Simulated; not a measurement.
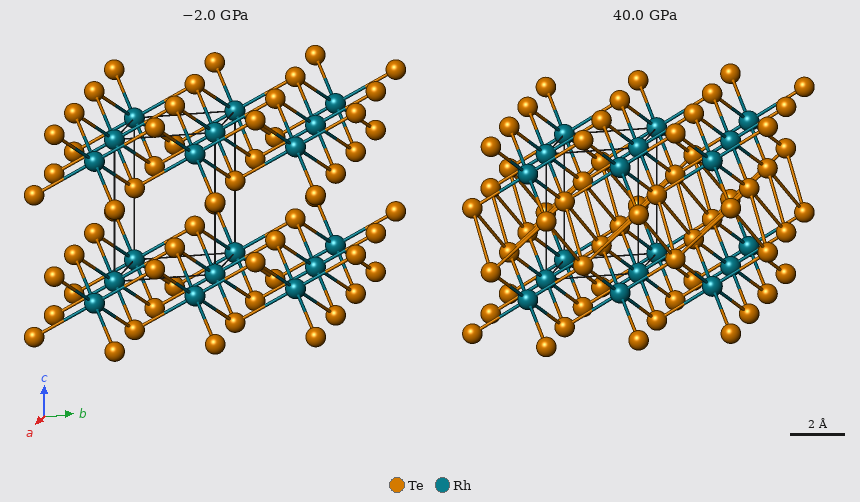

Crystalline Te2Rh (set up in P-3m1), relaxed (cell and atoms) at several target pressures. The picture shows the first and the last member. A ball-and-stick model of the cell of the calculation, repeated 2 × 2 × 1 with one cell outlined, seen slightly off an axis.

Computed with an electronic-structure code: DFT PBE+D3(BJ), scalar-relativistic, plane waves, PAW. (plane-wave cutoff 420 eV; k-point mesh 12 × 12 × 8 at −2.0 to 10.0, 15 × 15 × 10 at 20.0 and 40.0 GPa; occupations gaussian; smearing width 0.1 eV; no spin polarisation; cell and atoms relaxed; force threshold 0.008 eV/Å)

| pressure (GPa) | volume (Å³/atom) | a (Å) | c (Å) |
| --- | --- | --- | --- |
| −2.0 | 24.130 | 3.945 | 5.372 |
| 0.0 | 23.311 | 3.916 | 5.266 |
| 2.0 | 22.693 | 3.891 | 5.193 |
| 5.0 | 21.955 | 3.855 | 5.117 |
| 10.0 | 21.025 | 3.810 | 5.018 |
| 20.0 | ? | ? | ? |
| 40.0 | 17.990 | 3.620 | 4.754 |

> Estimate the missing row from the others, and compare with the calculation.

Murnaghan's form V = V₀(1 + B′P/B₀)^(−1/B′), with V₀ = 23.311 Å³ from the row at zero pressure, fits the other rows with B₀ = 69.4 GPa and B′ = 5.56 (largest miss 0.075 Å³). At 20.0 GPa it gives 23.311 × (1 + 5.56 × 20.0/69.4)^(−1/5.56) = 19.627 Å³ per atom. The calculation gives 19.714 Å³/atom (a = 3.734 Å, c = 4.898 Å). The estimate is 0.087 Å³/atom too low. From the first member to the last: Te–Te 3.474 → 2.899 Å, Rh–Te 2.660 → 2.501 Å.

The whole series:

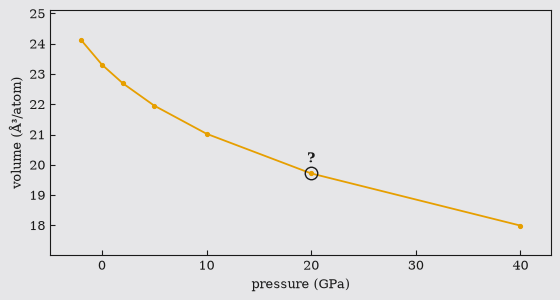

Timing: 7 of the runs behind this (inputs of 3 atoms) took 62 s to 2.5 min of wall time each (median 78 s), on one thread of Arm Neoverse V2 (where recorded). Of these: PBE+D3(BJ) cell relaxation, 1.8 min. Some hosts were shared with other jobs. The program was a development build.
